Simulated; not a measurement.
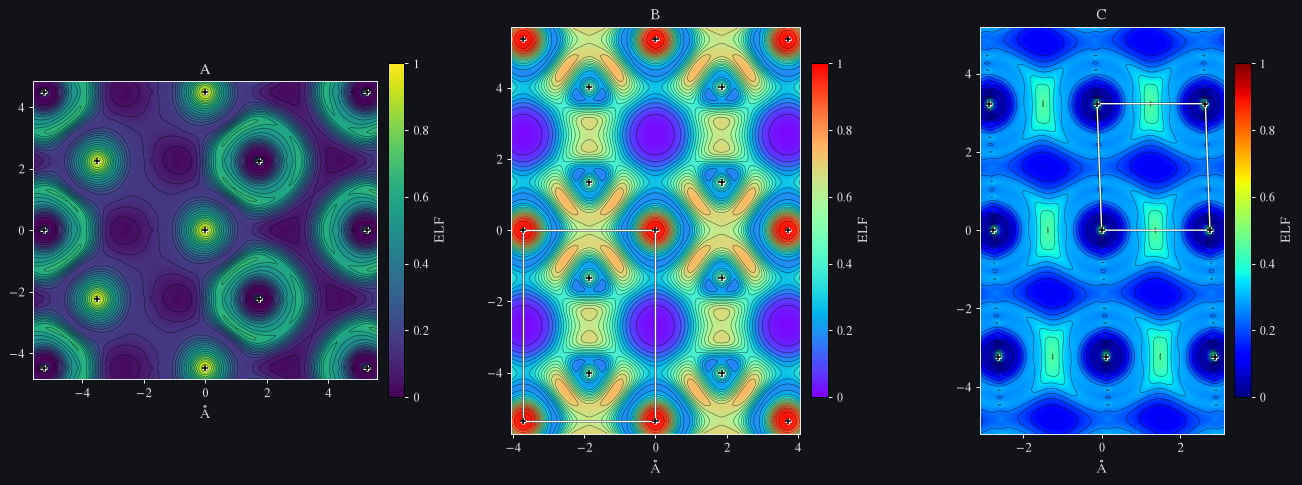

The electron localisation function of 3 systems, each on a plane through atoms (crosses mark nuclei in the plane).

The calculation used an electronic-structure code, DFT, PBE, PAW with the program's default frozen-core files, scalar-relativistic.

System 1: CoSi2, the (010) plane of the conventional cell. Space group I4/mmm; changed on purpose from its base cell (equal xx and yy strain of -2 %, PAW files); computed pressure about 7 GPa in this cell; the program warned that a starting moment wasn't kept; spin-polarised, but the moments vanished.

```yaml
crystal:
  lattice:
    - [2.62885, -2.62885, 0.00000]
    - [2.62885, 2.62885, 0.00000]
    - [0.00000, 0.00000, 5.36500]
  atoms:
    - { symbol: Co, position: [0.00000, 0.00000, 0.00000] }
    - { symbol: Co, position: [0.50000, 0.50000, 0.50000] }
    - { symbol: Si, position: [0.00000, 0.50000, 0.25000] }
    - { symbol: Si, position: [0.50000, 0.00000, 0.75000] }
    - { symbol: Si, position: [0.50000, 0.00000, 0.25000] }
    - { symbol: Si, position: [0.00000, 0.50000, 0.75000] }
```

System 2: CdTe, the (11̄0) plane of the conventional cell. Space group P3₁21; a structure from a database of computed crystals, not necessarily the ambient phase; changed on purpose from its base cell (equal xx and yy strain of -3 %, PAW files); computed pressure about 2 GPa in this cell.

```
CELL_PARAMETERS angstrom
4.48593 0.00000 0.00000
-2.24296 3.88493 0.00000
0.00000 0.00000 10.49998
ATOMIC_POSITIONS crystal
Cd 0.00000 0.49363 0.66667
Cd 0.50637 0.50637 0.00000
Cd 0.49363 0.00000 0.33333
Te 0.00000 0.49712 0.16667
Te 0.50288 0.50288 0.50000
Te 0.49712 0.00000 0.83333
```

System 3: Ga, the (010) plane of the conventional cell. Space group C2/c; changed on purpose from its base cell (zz strain of -3 %, PAW files); computed pressure about 4 GPa in this cell.

```
CELL_PARAMETERS angstrom
2.76600 0.00000 0.00000
0.00000 8.05300 0.00000
-0.11745 0.00000 3.23003
ATOMIC_POSITIONS crystal
Ga 0.00000 0.13100 0.25000
Ga 0.50000 0.63100 0.25000
Ga 0.00000 0.86900 0.75000
Ga 0.50000 0.36900 0.75000
```

Match each panel to its system.

Panel A is system 2, CdTe: the plane holds Cd and Te. Cd–Te (2.84 Å): the ELF is about 0.50 at the midpoint. Panel B is system 1, CoSi2: the plane holds Co and Si. Co–Si (2.29 Å): the ELF peaks at about 0.75 in the valence shell of Si, 0.9 Å from its nucleus, and is about 0.50 at the midpoint. Panel C is system 3, Ga: the plane holds Ga. Ga–Ga (2.77 Å): the ELF is about 0.45 at the midpoint.

Timing: 3 timed runs behind this (inputs of 2 to 6 atoms) took 14 to 25 s of wall time each, on 1 to 2 threads of Intel Xeon Platinum 8488C (Sapphire Rapids). Launch command of the longest: `dft run input.yaml --threads 2 --pin off --max-ram 6144MiB --backend cpu --events-out ev --progress --plain --runs-dir out`. The hosts were shared, and the program was a development build.
